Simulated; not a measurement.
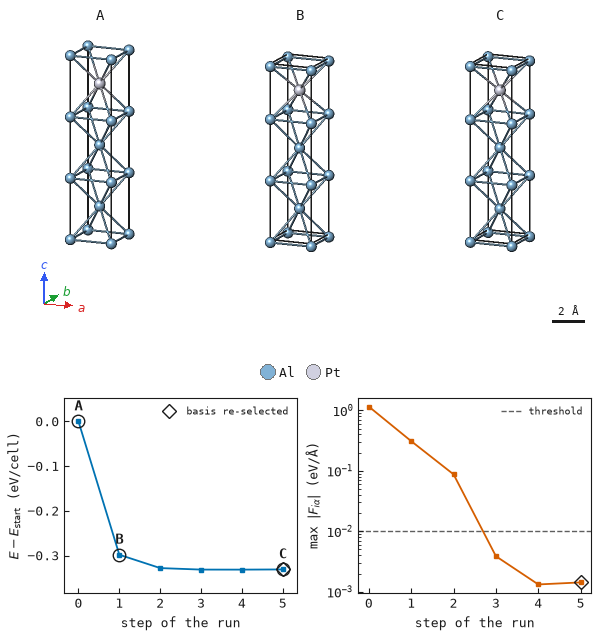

Frames of a relaxation of a crystal of Al₅Pt (set up in P4/mmm), marked on the history of the run. The picture is a ball-and-stick view of the cell of the calculation, seen slightly off an axis.

Case: superlattice of 5 and 1 planes along [0 0 1].

These are results of DFT PBE, scalar-relativistic, plane waves, PAW, not measurements.

Input file:
```yaml
crystal:
  lattice:
    - [2.8493330827, 0.0, 0.0]
    - [0.0, 2.8493330827, 0.0]
    - [0.0, 0.0, 12.0886964677]
  atoms:
    - { symbol: Al, position: [0.0, 0.0, 0.0] }
    - { symbol: Al, position: [0.5, 0.5, 0.1666666667] }
    - { symbol: Al, position: [0.0, 0.0, 0.3333333333] }
    - { symbol: Al, position: [0.5, 0.5, 0.5] }
    - { symbol: Al, position: [0.0, 0.0, 0.6666666667] }
    - { symbol: Pt, position: [0.5, 0.5, 0.8333333333] }
basis:
  ecutwfc: 420
kpoints:
  mp_grid: { grid: [12, 12, 4] }
hamiltonian:
  xc: pbe
scf:
  occupations: { method: gaussian, width: 0.1 }
output:
  forces: true
  stress: true
  eigenvalues: true
  populations: true
relax:
  adjacent_minimum: "off"
  f_tol: 0.01
  max_steps: 45
  cell: { stress_tol: 0.05 }
```

Launched with:
```bash
dft run input.yaml --threads 2 --pin off --max-ram 5120MiB --backend cpu --events-out ev --progress --plain --runs-dir out
```

Q: Describe the path.

A: The largest moves relative to the cell, 0.18 Å, are those of Al1 and Al5. Al1 goes along −c. Pt stays in place. The volume changes by −2.4 %, with a = b 2.849 → 2.880 Å (+1.1 %), c 12.089 → 11.549 Å (−4.5 %). Among the contacts that change: Al1–Pt6 2.849 → 2.684 Å, Al1–Al1 2.849 → 2.880 Å, Pt6–Pt6 2.849 → 2.880 Å, Al1–Al2 2.849 → 2.868 Å. The space group stays P4/mmm (No. 123). Over 4 accepted moves (5 points after the start) the energy falls by 0.331 eV per cell of the calculation. The largest force component goes from 1.2 to 0.0014 eV/Å. Pressure: −4.28 GPa at the start and 0.00 GPa at the end. At 1 point the geometry stayed and the basis and grid were re-selected for the new cell (energy shift of 0.4 meV per cell of the calculation at most each time). Energy changes below include the shifts from bases selected anew. From step 0 to 1: Al atoms move most (0.19 Å), volume −4.9 %, energy −0.298 eV per cell of the calculation. From step 1 to 5: Al atoms move most (0.02 Å), volume +2.6 %, energy −32.9 meV per cell of the calculation.

The PBE cell relaxation behind this (6 atoms in its input) took 40 s (wall time) on 2 threads of Intel Xeon Platinum 8259CL (Skylake/Cascade Lake), with a peak memory of 0.54 GiB. The host was shared, so the time is rough. The program was a development build.
